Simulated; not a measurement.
Take the following structure.

```xyz
10
Lattice="3.7920 0.0000 0.0000 0.0000 3.7920 0.0000 0.0000 0.0000 12.7700" Properties=species:S:1:pos:R:3 pbc="T T T"
Tl    0.0000    0.0000    0.0000
Ni    0.0000    1.8960    3.1925
Ni    1.8960    0.0000    3.1925
S     0.0000    0.0000    4.5972
S     1.8960    1.8960    1.7878
Tl    1.8960    1.8960    6.3850
Ni    1.8960    0.0000    9.5775
Ni    0.0000    1.8960    9.5775
S     1.8960    1.8960   10.9822
S     0.0000    0.0000    8.1728
```

Q: Before looking at a picture, describe the arrangement of atoms.

A: It has the composition TlNi$_{2}$S$_{2}$. It is body-centred tetragonal, space group I4/mmm (No. 139). The prototype is ThCr₂Si₂ type. The cell has 10 atoms, namely 2 Tl, 4 Ni, 4 S. By contacts within bonding range, the coordination numbers are Tl 8, Ni 4 and S 8. Some metal-metal contacts may not be counted.

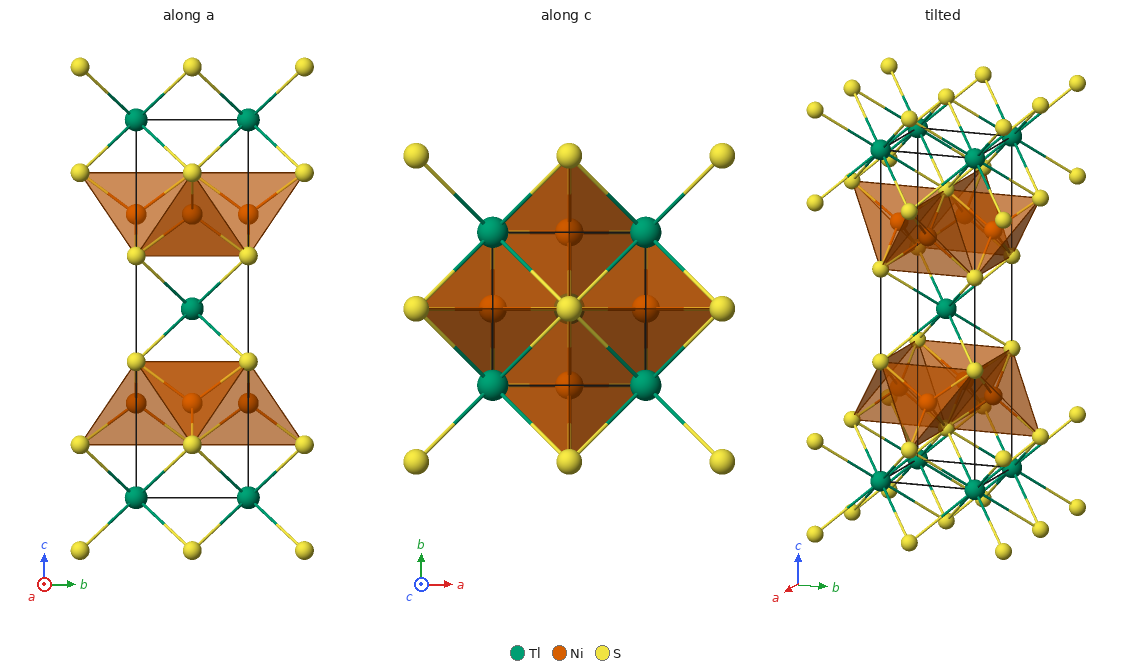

The structure above is drawn in polyhedral style and viewed along the a axis, along the c axis and slightly off an axis. The conventional unit cell is drawn as a box. Some atoms of the next cells are drawn as well. Colours: thallium teal, nickel orange, sulfur yellow.

Starting structure: a structure as deposited in the Crystallography Open Database. Earlier steps of the study may have refined or changed the cell and positions. It was set up as input for a calculation with the program.

The PBE single point with spin-orbit coupling behind this (5 atoms in its input) was stopped at its time limit after 15 min of wall time on one thread of Arm Neoverse V1, with a peak memory of 2.4 GiB. Launch command: `dft run input.yaml --threads 1 --pin off --max-ram 2560MiB --backend cpu --events-out ev --progress --plain --runs-dir out`. The host was shared with other jobs. The program was a development build.
